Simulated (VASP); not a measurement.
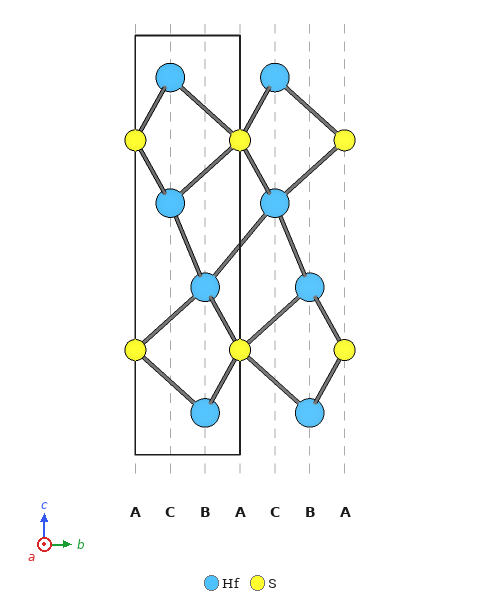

Projection along an edge of the hexagonal mesh, stacking direction c upwards. The dashed lines mark the three columns A (0, 0), B (1/3, 2/3) and C (2/3, 1/3). The sequence starts with the first layer at or above the cell's origin.

The compound is Hf₂S, taken as a cell listed in the Materials Project, as set up for an electronic-structure calculation.

Question: Read off the stacking sequence over one period.

Answer: Hf(B) – S(A) – Hf(B) – Hf(C) – S(A) – Hf(C) (six layers in 11.72 Å).

Cost: the PBE single point behind this (6 atoms in its input) took 1.7 min of wall time on one MPI rank of Intel Xeon 6975P-C (Granite Rapids). The command was `mpirun -np 1 vasp_std > vasp.out`. The host was shared, so the time is rough.
